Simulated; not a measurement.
## Geometry relaxation, with input and output: TaN (part 1 of 3)

- system: TaN (2 atoms in the cell)
- method: DFT PBE, scalar-relativistic, plane waves, PAW, spin-polarised

The structure derives from an entry of the Crystallography Open Database. It belongs to a series of runs on one base structure; here: strip chain of atoms. Figures and captions count atoms from 1; the log counts them from 0 in places.

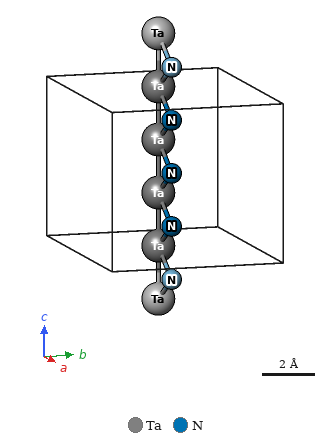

*The input geometry (ball-and-stick view of the 3 repeat of the cell, with the vacuum cut short, seen slightly off an axis; neighbours outside the cell are drawn fainter).*

## Results in brief

| quantity | value |
| --- | --- |
| outcome | converged |
| electrons treated | 18 |
| free energy | −10313.2244 eV |
| Fermi energy | −2.845 eV |
| gap on the k-point mesh | none (metallic) |
| net moment of the cell | 1.21 μB |
| integrated absolute moment | 1.45 μB |
| final volume | 326.88 Å³ |
| largest force (length of the vector) at the end | 0.003 eV/Å |
| hardware | 2 threads of Intel Xeon @ 2.50GHz (Skylake/Cascade Lake), 189 GiB of memory available, shared host |
| wall time | 11 min (CPU time 21 min) |
| peak memory | 0.63 GiB |

## Remarks

The program warns: starting moments were lost or changed; the exchange-correlation potential is rough where the density is thin. Spin–orbit coupling is left out, which matters for Ta.

## Input
```yaml
crystal:
  lattice:
    - [10.8, 0.0, 0.0]
    - [0.0, 9.3, 0.0]
    - [0.0, 0.0, 2.1070375783]
  atoms:
    - { symbol: Ta, position: [0.4171761958, 0.5, 0.0], spin: 1.5 }
    - { symbol: "N", position: [0.5828238042, 0.5, 0.5], spin: 0.5 }
basis:
  ecutwfc: 420
kpoints:
  mp_grid: { grid: [1, 1, 30] }
hamiltonian:
  xc: pbe
scf:
  occupations: { method: gaussian, width: 0.05 }
output:
  forces: true
  stress: true
  eigenvalues: true
  populations: true
  write_density: true
  write_potential: true
  elf: true
  volumetric_format: npy
magnetization:
  spin_polarized: true
relax:
  adjacent_minimum: "off"
  f_tol: 0.01
  max_steps: 45
  cell: { fix: [a, b, alpha, beta, gamma], stress_tol: 0.03 }
```

Launch command:
```bash
dft run input.yaml --threads 2 --pin off --max-ram 5120MiB --backend cpu --events-out ev --progress --plain --runs-dir out
```

## Output
```
Engine: dft, x86_64-unknown-linux-gnu
Pseudopotentials: kind: paw
Pseudopotential: Ta, paw, valence charge 13, recommended cutoff 420 eV (normal), Ta.paw
Pseudopotential: N, paw, valence charge 5, recommended cutoff 420 eV (normal), N.paw
Functional definition: PBE
  parameter kappa = 0.804
  parameter beta = 0.06672455060314922
  exchange = pbe_x(kappa = kappa, mu = beta*pi^2/3)
  correlation = pbe_c(beta = beta)
Crystal: 2 atoms, lattice volume = 211.631 Å³
Basis set: ecut = 420 eV, 4165 PW (Γ), exchange–correlation on 150×128×30 points (8 copies of the dense FFT grid, shifted against one another)
Bands: 14, of which v1, the nominal top of the filled ones, is band 9 counted from 1 (8 counted from 0)
Symmetry: 4 space group operations
Space group: Pmm2 (ITA 25), of the structure as read, at distance tolerance 6.0e-5 Å
Magnetic group: BNS 25.57 (UNI 155), of the structure as read, at distance tolerance 6.0e-5 Å
k-points: 16 of 30
Non-local potential: Ta, projectors of the file, l = 0: 3, l = 1: 2, l = 2: 2, l = 3: 1
Non-local potential: N, projectors of the file, l = 0: 2, l = 1: 2, l = 2: 1
PAW form: soft (Blöchl's): semilocal exchange-correlation on the pseudo side does not see the compensation charge
PAW one-centre angular grid: Ta, 590 points (default); XC on 64 Gauss nodes
PAW one-centre angular grid: N, 110 points (default); XC on 64 Gauss nodes
Initial density: superposition of atomic densities (neutral atoms: chi_scale 0, normalization atom)
Starting moments: Σ|m| = 2 μB on 2 of 2 sites
Initial wavefunctions: pseudopotential atomic-orbital guess
Functional: x = pbe(κ = 0.804, μ = 0.2195149727645171), c = pbe(β = 0.06672455060314922)
SCF iter   1: F=—  HF=-10306.232707 eV  |F-HF|=—  |Δ(HF+E_count)|=         —  Δρ=2.16e-2 (↑1.42e-2 ↓2.16e-2)  dr2=3.88e0  dr2_m=2.09e-1  M=0.909 μB ∫|m|=0.928 μB  β_m=0.30  ethr=3.10e-3  ⟨swp⟩=7.4  Hψ=2905  notcnv=0
Mixer restart at iter 1: flushing history
preconditioner: auto → LDOS  [metal: Δε(μ)=0.012 eV  Ē_g=6.412 eV  σ=0.050 eV  W_gap=0.14  n_scr=26 (ndim 8)  ℏωp=7.2 eV  f_vac=0.710  D(μ)=2.79/eV (n_scr^D=20)]
spin=Collinear: LDOS preconditioning applied to the charge; magnetization (m = ρ↑ − ρ↓) channel mixes plain (no charge-response kernel on spin).
SCF iter   2: F=—  HF=-10307.508568 eV  |F-HF|=—  |Δ(HF+E_count)|=    1.28e0  Δρ=1.40e-2 (↑9.72e-3 ↓1.40e-2)  dr2=1.38e0  dr2_m=1.20e-1  M=0.862 μB ∫|m|=0.878 μB  β_m=0.52  ethr=3.10e-3  ⟨swp⟩=3.0  Hψ=1059  notcnv=0  defer=21
SCF iter   3: F=—  HF=-10308.972088 eV  |F-HF|=—  |Δ(HF+E_count)|=    1.46e0  Δρ=4.45e-3 (↑4.45e-3 ↓3.90e-3)  dr2=3.87e-2  dr2_m=2.51e-2  M=0.628 μB ∫|m|=0.639 μB  β_m=0.67  ethr=3.10e-3  ⟨swp⟩=3.8  Hψ=1125  notcnv=0  defer=21
SCF iter   4: F=—  HF=-10309.096501 eV  |F-HF|=—  |Δ(HF+E_count)|=         —  Δρ=2.05e-3 (↑1.80e-3 ↓2.05e-3)  dr2=6.95e-3  dr2_m=6.35e-3  M=0.443 μB ∫|m|=0.449 μB  β_m=0.67  ethr=2.15e-4  ⟨swp⟩=2.5  Hψ=1011  notcnv=0  defer=20
SCF iter   5: F=—  HF=-10309.105386 eV  |F-HF|=—  |Δ(HF+E_count)|=   8.88e-3  Δρ=2.32e-3 (↑2.18e-3 ↓2.32e-3)  dr2=1.09e-3  dr2_m=9.64e-3  M=0.329 μB ∫|m|=0.341 μB  β_m=0.83  ethr=3.86e-5  ⟨swp⟩=2.7  Hψ=736  notcnv=0  defer=20
SCF iter   6: F=—  HF=-10309.107367 eV  |F-HF|=—  |Δ(HF+E_count)|=   1.98e-3  Δρ=1.48e-3 (↑1.48e-3 ↓1.34e-3)  dr2=3.66e-4  dr2_m=3.78e-3  M=0.295 μB ∫|m|=0.310 μB  β_m=0.92  ethr=6.08e-6  ⟨swp⟩=2.2  Hψ=718  notcnv=0  defer=20
SCF iter   7: F=—  HF=-10309.107607 eV  |F-HF|=—  |Δ(HF+E_count)|=   2.40e-4  Δρ=3.10e-4 (↑1.71e-4 ↓3.10e-4)  dr2=1.92e-4  dr2_m=8.00e-5  M=0.273 μB ∫|m|=0.294 μB  β_m=0.83  ethr=2.03e-6  ⟨swp⟩=3.0  Hψ=899  notcnv=0  defer=19
SCF iter   8: F=—  HF=-10309.107666 eV  |F-HF|=—  |Δ(HF+E_count)|=   5.91e-5  Δρ=1.39e-4 (↑1.39e-4 ↓1.11e-4)  dr2=3.84e-5  dr2_m=2.63e-5  M=0.262 μB ∫|m|=0.286 μB  β_m=0.91  ethr=1.07e-6  ⟨swp⟩=2.3  Hψ=718  notcnv=0  defer=19
SCF iter   9: F=—  HF=-10309.107926 eV  |F-HF|=—  |Δ(HF+E_count)|=   2.60e-4  Δρ=1.48e-4 (↑1.47e-4 ↓1.48e-4)  dr2=5.59e-6  dr2_m=4.10e-5  M=0.248 μB ∫|m|=0.272 μB  β_m=0.96  ethr=2.13e-7  ⟨swp⟩=2.4  Hψ=698  notcnv=0  defer=19
SCF iter  10: F=—  HF=-10309.108299 eV  |F-HF|=—  |Δ(HF+E_count)|=   3.73e-4  Δρ=1.75e-4 (↑1.35e-4 ↓1.75e-4)  dr2=9.02e-6  dr2_m=4.50e-5  M=0.218 μB ∫|m|=0.243 μB  β_m=0.61  ethr=3.11e-8  ⟨swp⟩=3.5  Hψ=936  notcnv=0  defer=19
SCF iter  11: F=—  HF=-10309.108581 eV  |F-HF|=—  |Δ(HF+E_count)|=   2.82e-4  Δρ=1.46e-4 (↑1.29e-4 ↓1.46e-4)  dr2=9.47e-6  dr2_m=3.56e-5  M=0.200 μB ∫|m|=0.221 μB  β_m=0.86  ethr=3.11e-8  ⟨swp⟩=3.8  Hψ=1017  notcnv=0  defer=19
SCF iter  12: F=—  HF=-10309.108512 eV  |F-HF|=—  |Δ(HF+E_count)|=   6.91e-5  Δρ=1.05e-4 (↑8.65e-5 ↓1.05e-4)  dr2=3.86e-6  dr2_m=1.72e-5  M=0.205 μB ∫|m|=0.227 μB  β_m=0.37  ethr=3.11e-8  ⟨swp⟩=3.1  Hψ=840  notcnv=0  defer=19
SCF iter  13: F=—  HF=-10309.108580 eV  |F-HF|=—  |Δ(HF+E_count)|=   6.77e-5  Δρ=4.32e-5 (↑3.57e-5 ↓4.32e-5)  dr2=1.18e-6  dr2_m=2.80e-6  M=0.198 μB ∫|m|=0.218 μB  β_m=0.60  ethr=2.14e-8  ⟨swp⟩=3.1  Hψ=854  notcnv=0  defer=19
SCF iter  14: F=—  HF=-10309.108574 eV  |F-HF|=—  |Δ(HF+E_count)|=   6.05e-6  Δρ=5.75e-5 (↑4.33e-5 ↓5.75e-5)  dr2=1.45e-6  dr2_m=4.74e-6  M=0.197 μB ∫|m|=0.216 μB  β_m=0.60  ethr=6.58e-9  ⟨swp⟩=2.6  Hψ=767  notcnv=0  defer=19
SCF iter  15: F=—  HF=-10309.108579 eV  |F-HF|=—  |Δ(HF+E_count)|=   5.33e-6  Δρ=1.30e-5 (↑1.06e-5 ↓1.30e-5)  dr2=7.73e-8  dr2_m=2.62e-7  M=0.200 μB ∫|m|=0.220 μB  β_m=0.57  ethr=6.58e-9  ⟨swp⟩=3.0  Hψ=826  notcnv=0  defer=19
SCF iter  16: F=—  HF=-10309.108580 eV  |F-HF|=—  |Δ(HF+E_count)|=   1.18e-6  Δρ=2.68e-6 (↑2.68e-6 ↓2.54e-6)  dr2=1.48e-8  dr2_m=1.13e-8  M=0.199 μB ∫|m|=0.219 μB  β_m=0.59  ethr=4.30e-10  ⟨swp⟩=3.0  Hψ=827  notcnv=0  defer=19
SCF iter  17: F=—  HF=-10309.108580 eV  |F-HF|=—  |Δ(HF+E_count)|=   1.01e-8  Δρ=3.77e-6 (↑3.05e-6 ↓3.77e-6)  dr2=8.92e-9  dr2_m=2.13e-8  M=0.199 μB ∫|m|=0.219 μB  β_m=0.79  ethr=8.23e-11  ⟨swp⟩=2.3  Hψ=711  notcnv=0  defer=19
SCF iter  18: F=—  HF=-10309.108580 eV  |F-HF|=—  |Δ(HF+E_count)|=   1.81e-8  Δρ=9.70e-7 (↑7.67e-7 ↓9.70e-7)  dr2=8.25e-10  dr2_m=1.35e-9  M=0.199 μB ∫|m|=0.219 μB  β_m=0.71  ethr=4.96e-11  ⟨swp⟩=2.2  Hψ=692  notcnv=0  defer=19
SCF iter  19: F=—  HF=-10309.108580 eV  |F-HF|=—  |Δ(HF+E_count)|=   1.42e-9  Δρ=9.62e-8 (↑7.54e-8 ↓9.62e-8)  dr2=2.84e-11  dr2_m=1.18e-11  M=0.199 μB ∫|m|=0.219 μB  β_m=0.71  ethr=4.58e-12  ⟨swp⟩=2.4  Hψ=743  notcnv=0  defer=19
SCF iter  20: F=-10309.108580 eV  HF=-10309.108580 eV  |F-HF|=5.46e-12  |Δ(HF+E_count)|=  5.46e-12  Δρ=3.80e-8 (↑3.80e-8 ↓3.01e-8)  dr2=1.60e-11  dr2_m=8.08e-13  M=0.199 μB ∫|m|=0.219 μB  ethr=1.00e-12  ⟨swp⟩=10.4  Hψ=2554  notcnv=0
SCF 1 converged in 20 iterations: F = -10309.108580 eV  dr2 = 1.60e-11
  greatest PAW one-centre occupation: 1.000 electrons in one spin orbital (limit 2), on the Ta atom at site 0 (counted from 0), in its partial waves of l = 0
relax step   1: F+E_penalty+E_count = -10309.10858044 eV  Δ(F+E_penalty+E_count) = +0.000e0 eV  max|allowed force component| = 2.156e0 eV/Å  Δτ_max = 0.0000 Å  P = +4.752 GPa  Ω = 211.631 Å³  fix = [a, b, alpha, beta, gamma]  reactions: a -2.964, b -0.016 GPa  (20 SCF iters, dr2 threshold 1.00e-7 eV, accepted)
Crystal: 2 atoms, lattice volume = 221.924 Å³
Basis set: ecut = 420 eV, 4325 PW (Γ), exchange–correlation on 150×128×30 points (8 copies of the dense FFT grid, shifted against one another)
Initial density: handed on by an earlier stage of this run
Starting moments: Σ|m| = 2 μB on 2 of 2 sites; this step starts from the density that it was given
Initial wavefunctions: those handed on with the density
iter 1 solved again at ethr=7.50e-4 eV; its pass at ethr=3.10e-3 eV (dr2=1.35e-1 eV) is discarded
SCF iter   1: F=—  HF=-10310.065219 eV  |F-HF|=—  |Δ(HF+E_count)|=         —  Δρ=3.98e-3 (↑3.98e-3 ↓3.89e-3)  dr2=1.36e-1  dr2_m=7.23e-3  M=0.026 μB ∫|m|=0.046 μB  β_m=0.30  ethr=7.50e-4  ⟨swp⟩=1.0  Hψ=3290  notcnv=0
preconditioner: auto → LDOS  [metal: Δε(μ)=0.008 eV  Ē_g=7.962 eV  σ=0.050 eV  W_gap=0.08  n_scr=26 (ndim 8)  ℏωp=7.9 eV  f_vac=0.740  D(μ)=2.57/eV (n_scr^D=16)]
spin=Collinear: LDOS preconditioning applied to the charge; magnetization (m = ρ↑ − ρ↓) channel mixes plain (no charge-response kernel on spin).
SCF iter   2: F=—  HF=-10310.114141 eV  |F-HF|=—  |Δ(HF+E_count)|=   4.89e-2  Δρ=2.52e-3 (↑2.52e-3 ↓2.35e-3)  dr2=4.29e-2  dr2_m=3.72e-3  M=0.038 μB ∫|m|=0.048 μB  β_m=0.50  ethr=7.50e-4  ⟨swp⟩=2.2  Hψ=641  notcnv=0
SCF iter   3: F=—  HF=-10310.153678 eV  |F-HF|=—  |Δ(HF+E_count)|=   3.95e-2  Δρ=8.48e-4 (↑6.98e-4 ↓8.48e-4)  dr2=3.03e-3  dr2_m=4.59e-4  M=0.059 μB ∫|m|=0.061 μB  β_m=0.73  ethr=2.39e-4  ⟨swp⟩=3.0  Hψ=879  notcnv=0  defer=4
SCF iter   4: F=—  HF=-10310.156094 eV  |F-HF|=—  |Δ(HF+E_count)|=   2.42e-3  Δρ=2.73e-4 (↑2.38e-4 ↓2.73e-4)  dr2=1.38e-4  dr2_m=1.08e-4  M=0.071 μB ∫|m|=0.071 μB  β_m=0.87  ethr=1.68e-5  ⟨swp⟩=2.3  Hψ=853  notcnv=0  defer=20
SCF iter   5: F=—  HF=-10310.156258 eV  |F-HF|=—  |Δ(HF+E_count)|=   1.64e-4  Δρ=1.49e-4 (↑1.49e-4 ↓1.22e-4)  dr2=1.03e-5  dr2_m=3.54e-5  M=0.079 μB ∫|m|=0.079 μB  β_m=0.93  ethr=7.64e-7  ⟨swp⟩=2.3  Hψ=698  notcnv=0  defer=22
SCF iter   6: F=—  HF=-10310.156277 eV  |F-HF|=—  |Δ(HF+E_count)|=   1.92e-5  Δρ=5.79e-5 (↑5.79e-5 ↓4.17e-5)  dr2=3.94e-6  dr2_m=3.73e-6  M=0.085 μB ∫|m|=0.086 μB  β_m=0.97  ethr=5.70e-8  ⟨swp⟩=2.8  Hψ=811  notcnv=0  defer=22
SCF iter   7: F=—  HF=-10310.156278 eV  |F-HF|=—  |Δ(HF+E_count)|=   8.33e-7  Δρ=1.54e-5 (↑1.54e-5 ↓1.19e-5)  dr2=1.81e-6  dr2_m=2.26e-7  M=0.087 μB ∫|m|=0.088 μB  β_m=0.98  ethr=2.19e-8  ⟨swp⟩=2.8  Hψ=777  notcnv=0  defer=22
SCF iter   8: F=—  HF=-10310.156278 eV  |F-HF|=—  |Δ(HF+E_count)|=   4.12e-7  Δρ=6.36e-6 (↑6.36e-6 ↓5.26e-6)  dr2=2.96e-7  dr2_m=3.39e-8  M=0.088 μB ∫|m|=0.089 μB  β_m=0.95  ethr=1.00e-8  ⟨swp⟩=2.1  Hψ=591  notcnv=0  defer=22
iter 9 did not close the SCF: its close was put off for a magnetic moment that had not settled (scf_convergence_deferred on its scf_iter line)
SCF iter   9: F=-10310.156279 eV  HF=-10310.156279 eV  |F-HF|=3.54e-9  |Δ(HF+E_count)|=   1.55e-7  Δρ=3.90e-6 (↑3.90e-6 ↓3.79e-6)  dr2=6.49e-8  dr2_m=2.11e-8  M=0.089 μB ∫|m|=0.089 μB  β_m=0.96  ethr=1.11e-9  ⟨swp⟩=11.4  Hψ=3333  notcnv=0
iter 10 did not close the SCF: its close was put off for a magnetic moment that had not settled (scf_convergence_deferred on its scf_iter line)
SCF iter  10: F=-10310.156279 eV  HF=-10310.156279 eV  |F-HF|=3.78e-8  |Δ(HF+E_count)|=   8.03e-8  Δρ=3.50e-6 (↑3.50e-6 ↓3.12e-6)  dr2=7.63e-8  dr2_m=1.23e-8  M=0.089 μB ∫|m|=0.090 μB  β_m=0.98  ethr=3.60e-10  ⟨swp⟩=7.2  Hψ=2785  notcnv=0
iter 11 did not close the SCF: its close was put off for a magnetic moment that had not settled (scf_convergence_deferred on its scf_iter line)
SCF iter  11: F=-10310.156279 eV  HF=-10310.156279 eV  |F-HF|=1.90e-9  |Δ(HF+E_count)|=   8.98e-8  Δρ=1.54e-6 (↑1.54e-6 ↓1.54e-6)  dr2=9.27e-9  dr2_m=3.81e-9  M=0.090 μB ∫|m|=0.090 μB  β_m=0.99  ethr=3.60e-10  ⟨swp⟩=7.3  Hψ=2798  notcnv=0
iter 12 did not close the SCF: its close was put off for a magnetic moment that had not settled (scf_convergence_deferred on its scf_iter line)
SCF iter  12: F=-10310.156279 eV  HF=-10310.156279 eV  |F-HF|=1.20e-10  |Δ(HF+E_count)|=   3.23e-8  Δρ=5.08e-7 (↑3.45e-7 ↓5.08e-7)  dr2=1.25e-9  dr2_m=1.60e-10  M=0.090 μB ∫|m|=0.091 μB  β_m=1.00  ethr=5.15e-11  ⟨swp⟩=7.2  Hψ=2686  notcnv=0
SCF iter  13: F=-10310.156279 eV  HF=-10310.156279 eV  |F-HF|=7.64e-11  |Δ(HF+E_count)|=   1.50e-9  Δρ=1.57e-7 (↑1.25e-7 ↓1.57e-7)  dr2=2.39e-10  dr2_m=1.10e-11  M=0.091 μB ∫|m|=0.091 μB  ethr=6.94e-12  ⟨swp⟩=6.0  Hψ=2437  notcnv=0
SCF 2 converged in 13 iterations: F = -10310.156279 eV  dr2 = 2.39e-10
relax step   2: F+E_penalty+E_count = -10310.15627876 eV  Δ(F+E_penalty+E_count) = -1.048e0 eV  max|allowed force component| = 1.085e0 eV/Å  Δτ_max = 0.0494 Å  P = +3.209 GPa  Ω = 221.924 Å³  energy of the carried Pulay correction = -3.116e-3 eV  fix = [a, b, alpha, beta, gamma]  reactions: a -1.384, b -0.028 GPa  (13 SCF iters, dr2 threshold 2.00e-7 eV, accepted)
[... from here on the SCF iterations and repeated set-up lines of each step are left out, up to the last step ...]
SCF 3 converged in 19 iterations: F = -10310.777800 eV  dr2 = 1.35e-12
relax step   3: F+E_penalty+E_count = -10310.77780038 eV  Δ(F+E_penalty+E_count) = -6.215e-1 eV  max|allowed force component| = 2.762e-1 eV/Å  Δτ_max = 0.0449 Å  P = +2.289 GPa  Ω = 232.234 Å³  energy of the carried Pulay correction = -6.092e-3 eV  fix = [a, b, alpha, beta, gamma]  reactions: a -0.381, b -0.046 GPa  (19 SCF iters, dr2 threshold 2.00e-7 eV, accepted)
SCF 4 converged in 31 iterations: F = -10311.207999 eV  dr2 = 4.80e-10
relax step   4: F+E_penalty+E_count = -10311.20799929 eV  Δ(F+E_penalty+E_count) = -4.302e-1 eV  max|allowed force component| = 1.686e0 eV/Å  Δτ_max = 0.0214 Å  P = +1.142 GPa  Ω = 242.816 Å³  energy of the carried Pulay correction = -9.008e-3 eV  fix = [a, b, alpha, beta, gamma]  reactions: a -1.829, b -0.071 GPa  (31 SCF iters, dr2 threshold 2.00e-7 eV, accepted)
SCF 5 converged in 15 iterations: F = -10311.874611 eV  dr2 = 2.02e-10
relax step   5: F+E_penalty+E_count = -10311.87461090 eV  Δ(F+E_penalty+E_count) = -6.666e-1 eV  max|allowed force component| = 1.359e0 eV/Å  Δτ_max = 0.0758 Å  P = +1.731 GPa  Ω = 253.141 Å³  energy of the carried Pulay correction = -1.173e-2 eV  fix = [a, b, alpha, beta, gamma]  reactions: a -1.315, b -0.111 GPa  (15 SCF iters, dr2 threshold 2.00e-7 eV, accepted)
SCF 6 converged in 11 iterations: F = -10312.313341 eV  dr2 = 1.11e-8
relax step   6: F+E_penalty+E_count = -10312.31334055 eV  Δ(F+E_penalty+E_count) = -4.387e-1 eV  max|allowed force component| = 1.184e0 eV/Å  Δτ_max = 0.0690 Å  P = +2.337 GPa  Ω = 263.462 Å³  energy of the carried Pulay correction = -1.433e-2 eV  fix = [a, b, alpha, beta, gamma]  reactions: a +0.781, b -0.154 GPa  (11 SCF iters, dr2 threshold 2.00e-7 eV, accepted)
SCF 7 converged in 10 iterations: F = -10312.597975 eV  dr2 = 2.18e-10
```
